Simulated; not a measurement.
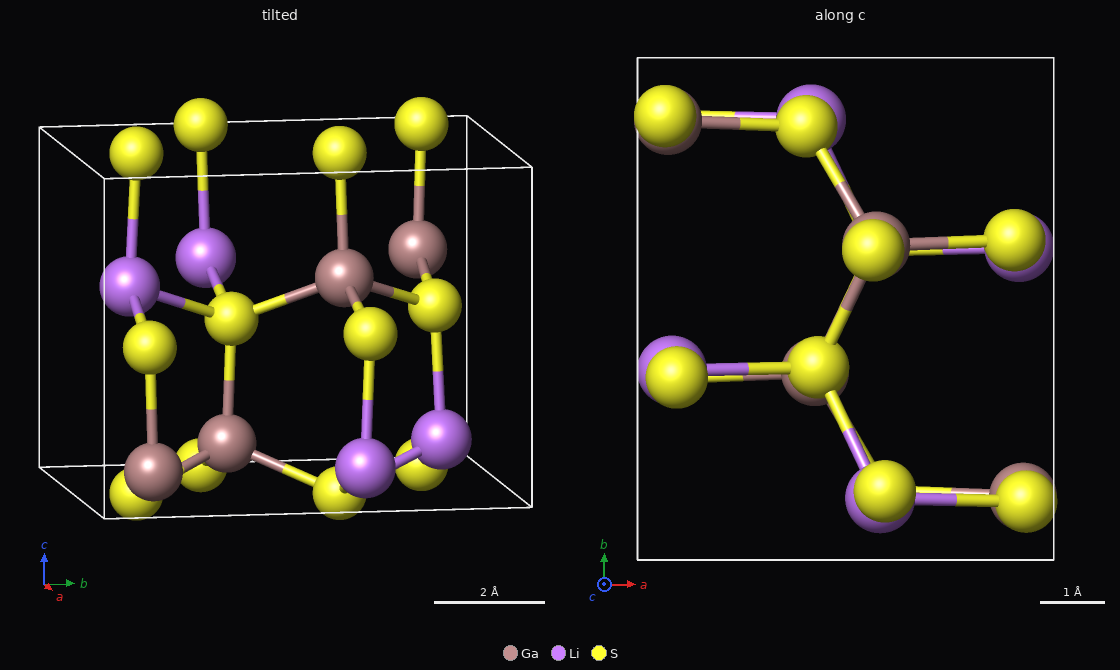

A ball-and-stick rendering, viewed slightly off an axis and along the c axis. The parallelepiped is the conventional unit cell. Cell: a = 6.56 Å, b = 7.92 Å, c = 6.26 Å, α = 90.00°, β = 90.00°, γ = 90.00°.

The geometry is that of a structure as deposited in the Crystallography Open Database, scaled to 102.2 % of the listed volume, without relaxation. It went into a calculation with the program.

Q: Summary of the structure:

A: The solid is LiGaS2. Its lattice is primitive orthorhombic, its space group Pna2_1 (No. 33). In the cell are 4 Li, 4 Ga, 8 S, which makes 4 formula units. About every Ga there are four S in a tetrahedral arrangement at about 2.3 Å. Li is coordinated by four S in a tetrahedral arrangement at about 2.4 Å. The S atoms are each bonded to two Ga and two Li in a distorted tetrahedral arrangement (about 2.3 Å to Ga, 2.4 Å to Li). The bonds build a three-dimensional framework.

All computed values are from the program, DFT, PAW plane waves, r2SCAN. Settings: an energy cutoff of 500 eV, the zone sampled with 4×4×4 points, Methfessel-Paxton smearing of 0.064 eV, no spin polarisation.

Q: Metal or not?

A: An insulator at this level, with a gap of 3.57 eV on the k-mesh.

Q: Predict the Bader charges.

A: Li +0.89 e; Ga +1.34 e; S -1.11 e.

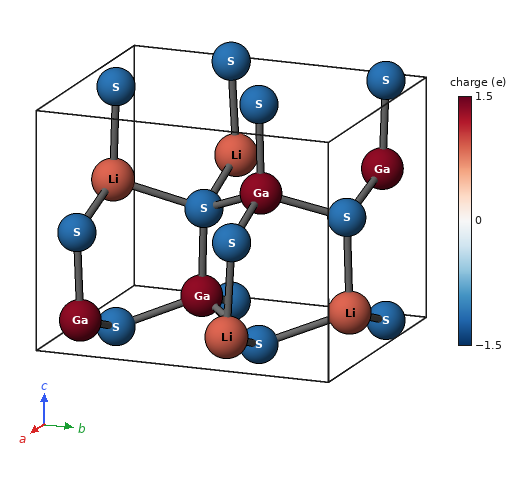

The atoms coloured by those charges. The run's cell of 16 atoms is drawn.

Q: Has the structure come to rest?

A: No. The largest force is 0.11 eV/Å, on S. The pressure is -0.9 GPa, so the cell would contract.

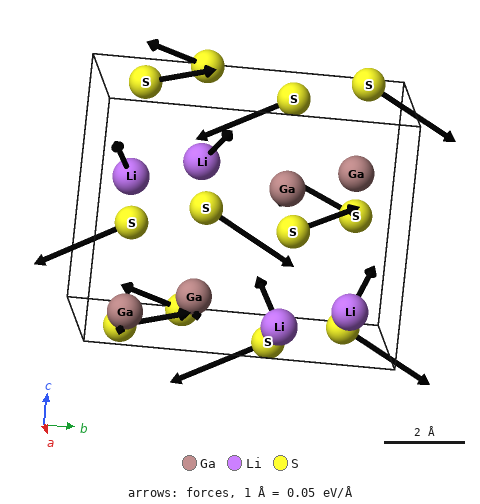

The forces as arrows. The run's cell of 16 atoms is drawn.

Timing: the run behind this (16 atoms in its input) took 3.6 min of wall time on one thread (processor not recorded). The program was a development build.
